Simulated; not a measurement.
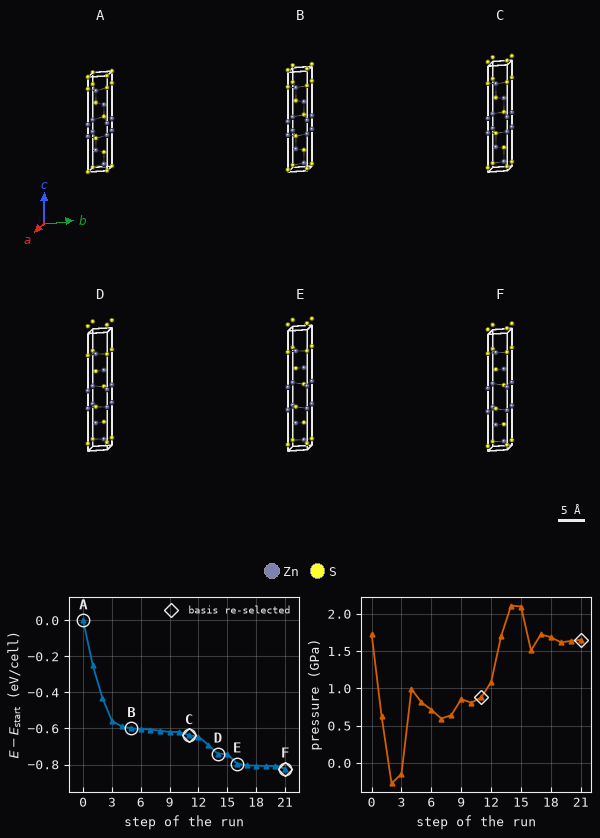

Frames of a relaxation of an interface cell of composition ZnS, marked on the history of the run. A ball-and-stick model of the cell of the calculation, seen slightly off an axis.

Case: antiphase boundary on (1 1 1), species swapped.

Computed with DFT PBE, scalar-relativistic, plane waves, PAW. Set-up: plane-wave cutoff 420 eV; k-point mesh 12 × 12 × 2; occupations gaussian; smearing width 0.05 eV; no spin polarisation; cell relaxed at fixed a, b, alpha, beta, gamma; force threshold 0.02 eV/Å; at most 45 steps.

> Describe the path.

The largest moves relative to the cell, 0.94 Å, are those of S atoms. Largest moves by element: S 0.94 Å, Zn 0.88 Å. The drawn cell changes as follows: a = b unchanged at 3.849 Å, c 18.855 → 23.182 Å (+23.0 %); the volume changes by +23.0 %. Some distances before and after: S–S 2.357 → 4.773 Å, Zn–Zn 2.357 → 4.652 Å, S–Zn 2.357 → 3.361 Å, S–Zn 2.357 → 3.215 Å. Near contacts open: S–S (2.36 → 4.77 Å), S–Zn (2.36 → 3.22 Å), S–Zn (2.36 → 3.36 Å). Bond angles that change, for instance: S–Zn–S 109.5° → 119.3°, Zn–S–Zn 109.5° → 119.3°, Zn–S–Zn 109.5° → 118.3°. The energy falls by 0.823 eV per cell of the calculation in 19 accepted moves (21 points after the start). Largest force component: 1.6 eV/Å at the start, 0.0098 eV/Å at the end. Pressure: 1.73 GPa at the start and 1.65 GPa at the end. At 2 points the geometry stayed and the basis and grid were re-selected for the new cell (energy shift of 18.7 meV per cell of the calculation at most each time). Energy changes below include the shifts from bases selected anew. From step 0 to 5: S atoms move most (0.43 Å), volume +5.0 %, energy −0.598 eV per cell of the calculation. From step 5 to 11: S atoms move most (0.36 Å), volume +6.2 %, energy −39.7 meV per cell of the calculation. From step 11 to 14: S atoms move most (0.54 Å), volume +11.0 %, energy −0.102 eV per cell of the calculation. From step 14 to 16: Zn atoms move most (0.44 Å), volume +2.2 %, energy −54.5 meV per cell of the calculation. From step 16 to 21: S atoms move most (0.28 Å), volume −2.8 %, energy −28.3 meV per cell of the calculation.

```csv
step,"E − E(0), meV/atom","largest force component, eV/Å","pressure, GPa","volume, Å³/atom",note
0,0.00,1.5538,1.73,20.157,
1,-20.77,0.9624,0.63,20.480,
2,-35.87,0.3975,-0.27,20.910,
3,-46.52,0.1855,-0.14,21.173,
4,-49.04,0.1088,0.99,21.014,
5,-49.86,0.0362,0.82,21.169,
6,-50.26,0.0386,0.71,21.332,
7,-50.47,0.0468,0.60,21.534,
8,-51.08,0.0210,0.64,21.837,
9,-51.57,0.0157,0.86,22.536,
10,-51.60,0.0021,0.81,22.486,
11,-53.16,0.0066,0.88,22.486,"same geometry, new basis"
12,-53.71,0.0497,1.09,22.998,
13,-57.54,0.1545,1.70,23.972,
14,-61.67,0.0877,2.11,24.949,
15,-61.83,0.1770,2.10,25.029,
16,-66.22,0.0236,1.51,25.498,
17,-67.05,0.0205,1.73,24.618,
18,-67.22,0.0099,1.69,24.833,
19,-67.36,0.0126,1.62,24.806,
20,-67.40,0.0098,1.64,24.783,
21,-68.57,0.0098,1.65,24.783,"same geometry, new basis"
```

Timing: the PBE cell relaxation behind this (12 atoms in its input) took 14 min on 2 threads of Intel Xeon Platinum 8259CL (Skylake/Cascade Lake), with a peak memory of 0.98 GiB. The command was `dft run input.yaml --threads 2 --pin off --max-ram 5120MiB --backend cpu --events-out ev --progress --plain --runs-dir out`. The host was shared with other jobs. The program was a development build.
